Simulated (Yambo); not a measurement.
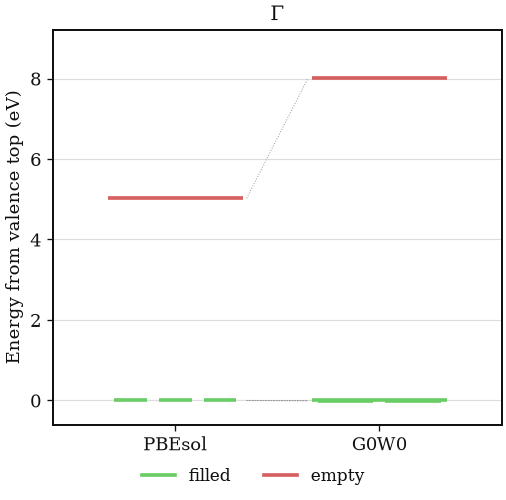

Levels at Γ in PBEsol and in G0W0, each set counted from its own valence top. Only the states that were corrected are drawn, so degenerate partners can be missing.

System: rocksalt KCl, space group Fm-3m, 2 atoms in the primitive cell; cubic a = 6.293 Å. Starting point: PBEsol, PseudoDojo 0.4.1 SR PBEsol standard, no spin polarisation, no spin-orbit coupling, 6×6×6 k mesh, 1007 eV cutoff, fixed occupations (Yambo). Many-body step: G0W0 with frequency dependence of W plasmon pole, bands in the response 108, bands in the self-energy 108, cutoff of the response matrix 6 Ry and cutoff of exchange and Vxc 74 Ry.

Q: By how much does the gap open?

A: Over the k points that were corrected, the smallest gap goes from 5.03 eV in PBEsol (direct at Γ) to 8.01 eV in G0W0 (direct at Γ), a change of +2.98 eV (+59 %).

Q: What are the quasiparticle weights at the band edges?

A: The quasiparticle weight (renormalisation factor) lies between 0.82 and 0.88 for the top filled and first empty levels.

| k point | PBEsol direct gap (eV) | G0W0 direct gap (eV) |
| --- | --- | --- |
| Γ | 5.03 | 8.01 |

Bands, cutoffs and mesh are finite, so these values aren't at the basis limit.

A run of the Yambo calculation behind this (2 atoms in its input) took 12 min of wall time on one thread of Arm Neoverse V2. The host was shared with other jobs, which can slow a run. The ground-state run before it isn't counted.
